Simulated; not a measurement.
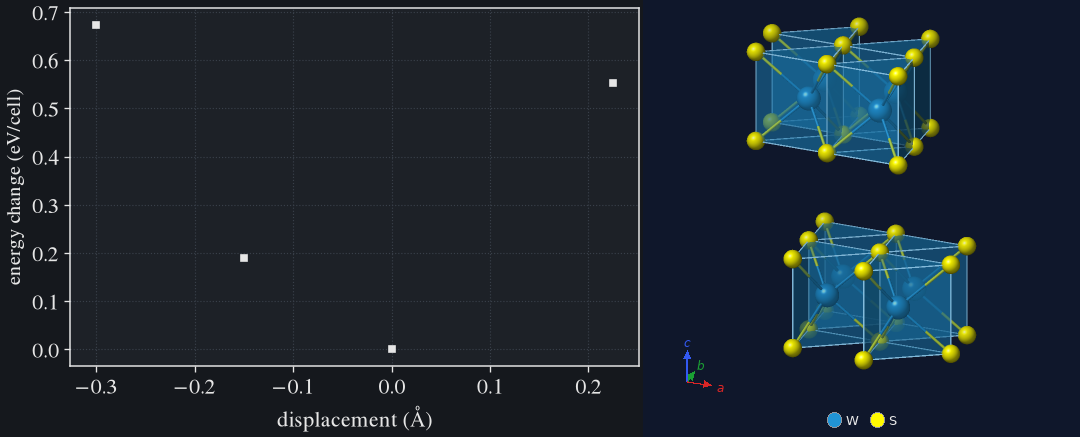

The picture above shows the energy change against displacement for WS₂, space group P-3m1 (No. 164). The slab (repeated in the plane, vacuum cut away) is drawn beside the plot.

Structure:
```yaml
crystal:
  lattice:
    - [3.18141, 0.00000, 0.00000]
    - [-1.59071, 2.75518, 0.00000]
    - [0.00000, 0.00000, 23.68815]
  atoms:
    - { symbol: W, position: [0.33333, 0.66667, 0.63794] }
    - { symbol: W, position: [0.66667, 0.33333, 0.36206] }
    - { symbol: S, position: [0.33333, 0.66667, 0.29624] }
    - { symbol: S, position: [0.66667, 0.33333, 0.57210] }
    - { symbol: S, position: [0.33333, 0.66667, 0.42790] }
    - { symbol: S, position: [0.66667, 0.33333, 0.70376] }
```

Calculation: one atom of a crystal moved along a line, all else fixed, by plane-wave density functional theory with PAW datasets, free energies less that of the undisturbed cell; scalar-relativistic. Level: r2SCAN, no spin polarisation.

wave cutoff 500 eV; k mesh 12×12×2; occupations Gaussian; smearing width 0.05 eV; k shift (0, 0, 0) (mesh steps); start relaxed; moved atom 4; direction (0, 0, 1) (Cartesian unit vector).

Does the undistorted structure sit at the bottom of the curve?

Answer. Yes: the energy rises on both sides of the starting structure, which is therefore a minimum along this path.

Timing: 4 of the runs behind this (r2SCAN single point; inputs of 6 atoms) took 28 to 58 s of wall time each, on one thread of Intel Xeon at 2.7 GHz. Launch command: `dft run input.yaml --threads 1 --pin off --max-ram 2560MiB --backend cpu --events-out ev --progress --plain --runs-dir out`. The hosts were shared, so the times are rough. The program was a development build.
